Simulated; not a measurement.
## CoCl₂: a changed input and its effect

System: CoCl₂ (3 atoms in the cell).
Method of the first run: DFT, PBE, plane waves, PAW, Ueff = 4 eV on Co d, no spin polarisation.

The structure derives from an entry of the Crystallography Open Database. Text and figures count atoms from 1; the logs count them from 0 in places.

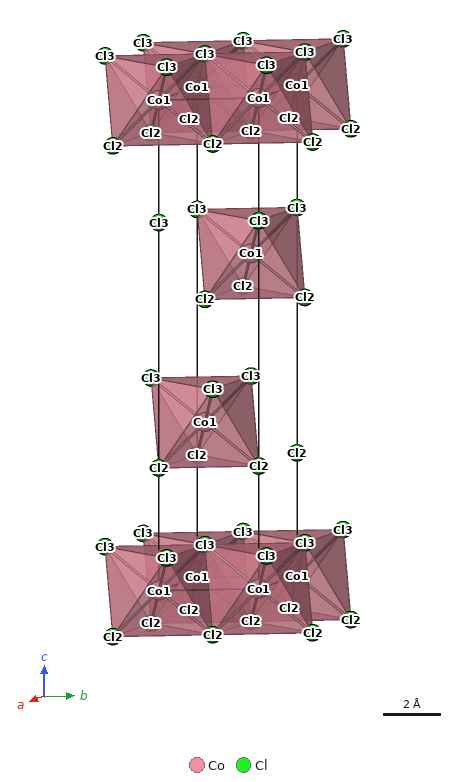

**Figure 1.** The structure (polyhedral view of the cell 3 times as large as that of the calculation, set on its symmetry axes, seen slightly off an axis; polyhedra are completed across the faces of the cell; atoms are numbered from 1 in the order of the input).

### Input file, the first run
```yaml
crystal:
  lattice:
    - [1.78631856, 1.03132678, 5.85694741]
    - [-1.78631856, 1.03132678, 5.85694741]
    - [0.0, -2.06266365, 5.85694741]
  atoms:
    - { symbol: Co, position: [0.0, 0.0, 0.0] }
    - { symbol: Cl, position: [0.25, 0.25, 0.25] }
    - { symbol: Cl, position: [0.75, 0.75, 0.75] }
  symmetry: { tolerance: 0.0003 }
kpoints:
  mp_grid: { grid: [6, 6, 6], shift: [0, 0, 0] }
magnetization:
  spin_polarized: false
scf:
  occupations: { method: fermi_dirac, width: 0.001 }
hamiltonian:
  pseudopotentials: { kind: paw }
  xc: pbe
  hubbard: { sites: [{ species: Co, l: d, u_eff: 4.0 }], double_counting: fll }
basis:
  ecutwfc: 420
output:
  forces: true
  stress: true
  eigenvalues: true
```

Launched with:
```bash
dft run input.yaml --threads 1 --pin off --max-ram 2560MiB --backend cpu --events-out ev --progress --plain --runs-dir out
```

Hardware: 1 thread of an Arm (aarch64) CPU, shared host.

### Output, shortened to warnings, some set-up lines, iterations and results (the first run)
```
Warning: crystal.lattice misses the space group found at crystal.symmetry.tolerance 3.0e-4 in a digit that the deck types, which is why this is a warning: making the lattice exact moves one of its numbers by a whole unit of that number's last typed decimal, or more. The operation that it misses by the most changes a squared length by the fraction 2.49e-6. The run uses the lattice that is a …
Basis set: ecut = 420 eV, 1237 PW (Γ), FFT grids on a1−a3, a2−a3, a3, exchange–correlation on 48×48×90 points (8 copies of the dense FFT grid, shifted against one another)
Symmetry: 12 space group operations
k-points: 32 of 216
Initial density: superposition of atomic densities (chi_scale 0.1, normalization cell, long waves of neutral atoms under a Hubbard term (reshape's long-wave potential 0.27 eV rms, cloud 2.28 Å wide))
[...]
SCF iter   1: F=—  HF=-7299.355297 eV  |F-HF|=—  |Δ(HF+E_count)|=         —  Δρ=4.35e-1  dr2=1.24e2  ethr=3.10e-3  ⟨swp⟩=5.4  Hψ=2886  notcnv=0
SCF iter   2: F=—  HF=-7415.226992 eV  |F-HF|=—  |Δ(HF+E_count)|=    1.16e2  Δρ=1.12e0  dr2=8.65e2  ethr=3.10e-3  ⟨swp⟩=9.7  Hψ=3547  notcnv=0  defer=22  recentre
SCF iter   3: F=—  HF=-7282.816878 eV  |F-HF|=—  |Δ(HF+E_count)|=    1.32e2  Δρ=9.49e-2  dr2=2.35e0  ethr=3.10e-3  ⟨swp⟩=5.3  Hψ=2353  notcnv=0  defer=20
SCF iter   4: F=—  HF=-7282.779305 eV  |F-HF|=—  |Δ(HF+E_count)|=   3.76e-2  Δρ=7.54e-2  dr2=1.28e0  ethr=3.10e-3  ⟨swp⟩=2.5  Hψ=1037  notcnv=0  defer=18
SCF iter   5: F=—  HF=-7283.357953 eV  |F-HF|=—  |Δ(HF+E_count)|=   5.79e-1  Δρ=2.50e-2  dr2=7.44e-2  ethr=3.10e-3  ⟨swp⟩=2.3  Hψ=1190  notcnv=0  defer=17
[... 5 lines ...]
SCF iter  11: F=—  HF=-7283.569395 eV  |F-HF|=—  |Δ(HF+E_count)|=   6.42e-6  Δρ=8.15e-5  dr2=2.40e-6  ethr=2.94e-8  ⟨swp⟩=2.5  Hψ=1048  notcnv=0  defer=15
SCF iter  12: F=—  HF=-7283.569395 eV  |F-HF|=—  |Δ(HF+E_count)|=   4.04e-7  Δρ=6.10e-5  dr2=2.27e-6  ethr=7.73e-9  ⟨swp⟩=2.7  Hψ=935  notcnv=0  defer=15
SCF iter  13: F=—  HF=-7283.569395 eV  |F-HF|=—  |Δ(HF+E_count)|=   3.16e-8  Δρ=2.22e-5  dr2=3.38e-7  ethr=7.32e-9  ⟨swp⟩=2.0  Hψ=802  notcnv=0  defer=15
SCF iter  14: F=-7283.569395 eV  HF=-7283.569395 eV  |F-HF|=1.77e-9  |Δ(HF+E_count)|=   3.88e-8  Δρ=2.84e-6  dr2=3.98e-9  ethr=3.23e-10  ⟨swp⟩=7.3  Hψ=2989  notcnv=0
SCF 1 converged in 14 iterations: F = -7283.569395 eV  dr2 = 3.98e-9
SCF converged after 14 iterations
Free energy (F): -7283.569395 eV
Harris-Foulkes:  -7283.569395 eV  (|F-HF|=1.77e-9)
Internal energy: -7283.569369 eV  (E = F + TS)
E sigma→0 (E₀):  -7283.569382 eV
Entropy (-TS):   -0.000026 eV (-0.009 meV/atom)
Fermi energy:    5.647965 eV
--- Per-component energies (eV) ---
  E_band       = -492.588620
  E_kinetic    = 762.120089
  E_local      = -5279.589675  (includes V_loc(G=0)·N_el)
  E_nonlocal   = 523.633365
  E_hartree    = 2220.937213
  E_xc         = -366.715712
  E_vxc        = -440.439908  (∫ρ·V_xc dr)
  E_hubbard    = 2.028074  (on-site DFT+U / exact-exchange correction)
  E_vhub       = -11.263748  (the Hubbard potential's part of the band-sum identity)
  E_paw        = -2837.999152  (= ΣΔE_a)
  E_vpaw       = -488.919141  (= ΣTr[D̂ρ^β])
  E_aug_tail   = 0.000263  (compensation charges beyond the density's cutoff)
  E_ewald      = -2307.983833
  E_smearing   = -0.000026  (= −TS)
  E_closure    = 0.000000  (closes the sum)
  Σ components = -7283.569395   (vs F -7283.569395, Δ=0.00e0)
--- Forces (eV/Å), atoms counted from 1 ---
  atom   1  Co     0.00000000     0.00000000    -0.00000000
  atom   2  Cl     0.00000000    -0.00000044     1.53523296
  atom   3  Cl     0.00000000     0.00000044    -1.53523296
  max |Σ_I F_I| component: 4.60e-31 eV/Å
--- Stress (GPa, compression-positive) ---
       -8.234390       0.000000       0.000000
        0.000000      -8.234390       0.000000
        0.000000       0.000000      -9.402626
  P = ⅓ Tr σ = -8.6238 GPa (-86.238 kbar)
Occupation matrices written to [file]
```

For the second run the input was changed thus:
```diff
-  occupations: { method: fermi_dirac, width: 0.001 }
+  occupations: { method: fermi_dirac }
-  hubbard: { sites: [{ species: Co, l: d, u_eff: 4.0 }], double_counting: fll }
```

How does the second run compare with the first run?

The total energies belong to different models, so their difference says nothing on which is more stable or more accurate. The pressure goes from −8.62 to −9.13 GPa. The largest force goes from 1.535 to 1.687 eV/Å. The SCF takes 8 iterations against 14. The two runs start from different initial densities, which also moves the count.

### Output, shortened to warnings, some set-up lines, iterations and results (the second run)
```
Warning: crystal.lattice misses the space group found at crystal.symmetry.tolerance 3.0e-4 in a digit that the deck types, which is why this is a warning: making the lattice exact moves one of its numbers by a whole unit of that number's last typed decimal, or more. The operation that it misses by the most changes a squared length by the fraction 2.49e-6. The run uses the lattice that is a …
Basis set: ecut = 420 eV, 1237 PW (Γ), FFT grids on a1−a3, a2−a3, a3, exchange–correlation on 48×48×90 points (8 copies of the dense FFT grid, shifted against one another)
Symmetry: 12 space group operations
k-points: 32 of 216
Initial density: superposition of atomic densities (neutral atoms: chi_scale 0, normalization atom), corrected by the library's trained network
[...]
SCF iter   1: F=—  HF=-7285.779957 eV  |F-HF|=—  |Δ(HF+E_count)|=         —  Δρ=1.01e-3  dr2=1.85e-4  ethr=1.77e-3  ⟨swp⟩=6.6  Hψ=3073  notcnv=0
SCF iter   2: F=—  HF=-7285.780936 eV  |F-HF|=—  |Δ(HF+E_count)|=   9.80e-4  Δρ=6.94e-4  dr2=1.18e-4  ethr=5.98e-7  ⟨swp⟩=2.9  Hψ=1510  notcnv=0
SCF iter   3: F=—  HF=-7285.780926 eV  |F-HF|=—  |Δ(HF+E_count)|=   1.05e-5  Δρ=6.08e-4  dr2=7.85e-5  ethr=3.80e-7  ⟨swp⟩=2.0  Hψ=1146  notcnv=0
SCF iter   4: F=—  HF=-7285.780898 eV  |F-HF|=—  |Δ(HF+E_count)|=   2.82e-5  Δρ=3.06e-4  dr2=2.90e-5  ethr=2.53e-7  ⟨swp⟩=1.0  Hψ=640  notcnv=0
SCF iter   5: F=—  HF=-7285.780894 eV  |F-HF|=—  |Δ(HF+E_count)|=   4.06e-6  Δρ=1.46e-4  dr2=1.01e-5  ethr=9.36e-8  ⟨swp⟩=1.8  Hψ=865  notcnv=0
SCF iter   6: F=—  HF=-7285.780893 eV  |F-HF|=—  |Δ(HF+E_count)|=   6.85e-7  Δρ=8.13e-5  dr2=3.34e-6  ethr=3.27e-8  ⟨swp⟩=1.0  Hψ=640  notcnv=0
SCF iter   7: F=—  HF=-7285.780893 eV  |F-HF|=—  |Δ(HF+E_count)|=   1.33e-7  Δρ=1.62e-5  dr2=1.67e-7  ethr=1.08e-8  ⟨swp⟩=1.8  Hψ=688  notcnv=0
SCF iter   8: F=-7285.780893 eV  HF=-7285.780893 eV  |F-HF|=4.49e-9  |Δ(HF+E_count)|=   3.85e-8  Δρ=3.02e-6  dr2=6.25e-9  ethr=3.23e-10  ⟨swp⟩=4.0  Hψ=2211  notcnv=0
SCF 1 converged in 8 iterations: F = -7285.780893 eV  dr2 = 6.25e-9
SCF converged after 8 iterations
Free energy (F): -7285.780893 eV
Harris-Foulkes:  -7285.780893 eV  (|F-HF|=4.49e-9)
Internal energy: -7285.580019 eV  (E = F + TS)
E sigma→0 (E₀):  -7285.680456 eV
Entropy (-TS):   -0.200874 eV (-66.958 meV/atom)
Fermi energy:    5.428955 eV
--- Per-component energies (eV) ---
  E_band       = -480.666095
  E_kinetic    = 762.288417
  E_local      = -5280.146994  (includes V_loc(G=0)·N_el)
  E_nonlocal   = 523.142211
  E_hartree    = 2221.664508
  E_xc         = -366.647845
  E_vxc        = -440.364257  (∫ρ·V_xc dr)
  E_paw        = -2837.896744  (= ΣΔE_a)
  E_vpaw       = -488.919415  (= ΣTr[D̂ρ^β])
  E_aug_tail   = 0.000261  (compensation charges beyond the density's cutoff)
  E_ewald      = -2307.983833
  E_smearing   = -0.200874  (= −TS)
  E_closure    = 0.000000  (closes the sum)
  Σ components = -7285.780893   (vs F -7285.780893, Δ=0.00e0)
--- Forces (eV/Å), atoms counted from 1 ---
  atom   1  Co     0.00000000     0.00000000    -0.00000000
  atom   2  Cl     0.00000000    -0.00000048     1.68651863
  atom   3  Cl     0.00000000     0.00000048    -1.68651863
  max |Σ_I F_I| component: 0.00e0 eV/Å
--- Stress (GPa, compression-positive) ---
       -8.541906       0.000000       0.000000
        0.000000      -8.541906       0.000001
        0.000000       0.000001     -10.296001
  P = ⅓ Tr σ = -9.1266 GPa (-91.266 kbar)
```

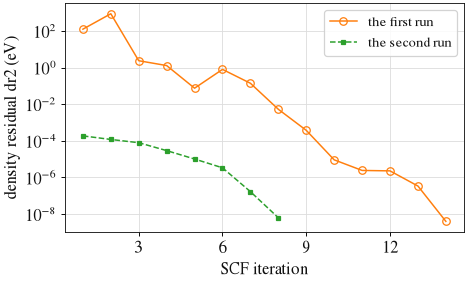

**Figure 2.** Convergence of the two runs: density residual dr2 against the SCF iteration. The first run takes 14 iterations in all, and the second run takes 8.

### The two runs side by side

| quantity | the first run | the second run |
| --- | --- | --- |
| outcome | converged | converged |
| free energy per atom (eV) | −2427.8565 | −2428.5936 |
| energy per atom, smearing taken to zero (eV) | −2427.8565 | −2428.5602 |
| pressure (GPa) | −8.62 | −9.13 |
| largest force (eV/Å) | 1.535 | 1.687 |
| SCF iterations | 14 | 8 |
| irreducible k-points | 32 | 32 |
| plane waves at Γ | 1237 | 1237 |
| wall time (shared host) | 9 s | 4.1 s |

For both runs: Warnings: the structure was made exactly symmetric. The run has no spin polarisation, so a magnetic state may lie lower. For the first run: The cell is under a tension of 8.6 GPa at this level, so it is not at its volume of zero pressure. For the second run: The cell is under a tension of 9.1 GPa at this level, so it is not at its volume of zero pressure.
